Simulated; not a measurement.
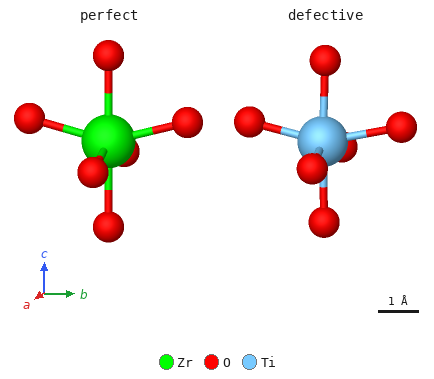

Left: perfect ZrO₂. Right: the same region with one point defect, after relaxing the atoms in a supercell of 30 sites. A ball-and-stick model of the atoms within 3.3 Å of one point, seen slightly off an axis.

These are results of DFT PBE, scalar-relativistic, plane waves, PAW, not measurements. Settings: plane-wave cutoff 420 eV; k-point mesh 2 × 2 × 2; occupations gaussian; smearing width 0.01 eV; mesh shifted by (0.5, 0.5, 0.5); collinear spin. The cell is small and the k-mesh coarse, so the numbers are rough. A uniform background neutralises the charged cell. The axes drawn are those of the host's conventional cell.

Q: What kind of defect was made?

A: A zirconium atom is replaced by titanium.

The charge state of the cell is +1.

Q: How does the lattice respond?

A: In the host the Zr atom has 6 O at 2.08 to 2.16 Å; the Ti atom ends with 6 O at 1.93 to 2.05 Å. Of the host's atoms, an oxygen atom moves furthest from its site, by 0.17 Å. The Ti atom itself moves 0.09 Å from where it was put. The cell's net moment is 1.00 μB.

Wall time of the runs with 30 atoms in the input, where recorded: PBE single point, 11 s on 4 threads of Arm Neoverse N1; PBE relaxation, 4.2 min on 4 threads of Intel Xeon 6975P-C (Granite Rapids). This isn't a like-for-like benchmark. The machines were shared, and the program was a development build.
